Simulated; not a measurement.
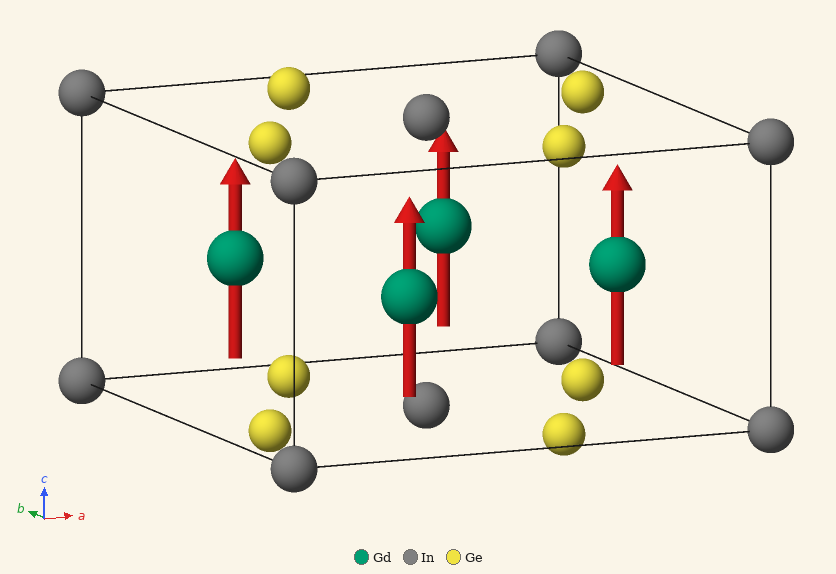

We look at a spheres-only model of the crystal slightly off an axis. The simulation cell is drawn as a box. Arrows are the site magnetic moments above 0.25 μB; longer means larger, and red and blue are up and down (without spin-orbit coupling the axis itself is arbitrary).

This is the state reached for Gd2InGe2. The calculation used an electronic-structure code, DFT PBE, scalar-relativistic, plane waves, PAW, with 420 eV cutoff, a 4×4×6 k-point grid, Gaussian smearing of 0.05 eV, collinear spins.

Q: Name the magnetic order and give the moments.

A: Ferromagnetic (within this cell). Site moments: 4 Gd +7.0 μB. The net spin moment of the whole cell is 28.2 μB, including what lies between the atoms and on sites without an arrow.

Starting structure: a structure based on an entry of the Crystallography Open Database. It was relaxed at fixed volume with the program, DFT PBE, scalar-relativistic, plane waves, PAW.

The PBE fixed-volume relaxation behind this (10 atoms in its input) took 1.9 min of wall time on 4 threads of AMD EPYC 7R43 (Zen 3), with a peak memory of 1.6 GiB. The host was shared, and the program was a development build.
